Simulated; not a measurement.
A structure file:

```
Al Ga N
1.0
     3.14088    0.00000    0.00000
     0.00000    3.14088    0.00000
     0.00000    0.00000   17.69535
Al Ga N
4 4 8
Direct
  0.50000 0.00000 0.09227
  0.50000 0.00000 0.34227
  0.50000 0.50000 0.59227
  0.50000 0.50000 0.84227
  0.00000 0.50000 0.21727
  0.00000 0.50000 0.46727
  0.00000 0.00000 0.71727
  0.00000 0.00000 0.96727
  0.50000 0.50000 0.03271
  0.50000 0.50000 0.28271
  0.00000 0.00000 0.15184
  0.00000 0.00000 0.40184
  0.50000 0.00000 0.53271
  0.50000 0.00000 0.78271
  0.00000 0.50000 0.65184
  0.00000 0.50000 0.90184
```

Characterise the structure given above.

Its composition is AlGaN$_{2}$. Space group Amm2 (No. 38), lattice base-centred orthorhombic. The cell has 16 atoms, namely 4 Al, 4 Ga, 8 N. With all contacts inside bonding distance counted, the coordination numbers are Al 4, Ga 2 to 4 (mean 3.0) and N 2 to 4 (mean 3.5).

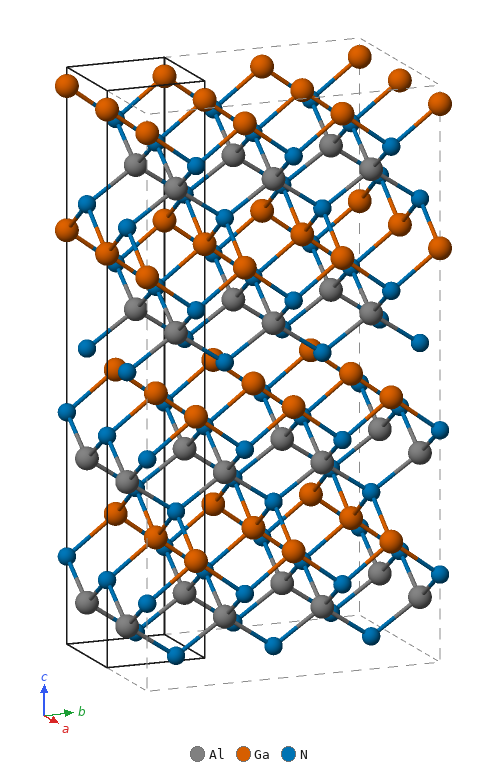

An orthographic ball-and-stick view of the structure, slightly off an axis. The structure is repeated 2×3×1 times; solid lines mark one conventional unit cell. Colours: aluminium grey, gallium orange, nitrogen blue.

The cell started as a structure listed in the Materials Project. The cell was then strained or its atoms displaced on purpose. The program was used for an electronic-structure calculation on it.

At this level of theory the run's own cell isn't at rest (force components up to 1.1 eV/Å), so its distances can differ from those at equilibrium, the more so the softer the solid.

Timing: the r2SCAN single point behind this (8 atoms in its input) needed 17 s on 2 threads of Arm Neoverse V1, with a peak memory of 0.52 GiB. The command was `dft run input.yaml --threads 2 --pin off --max-ram 5120MiB --backend cpu --events-out ev --progress --plain --runs-dir out`. The host was shared, and the program was a development build.
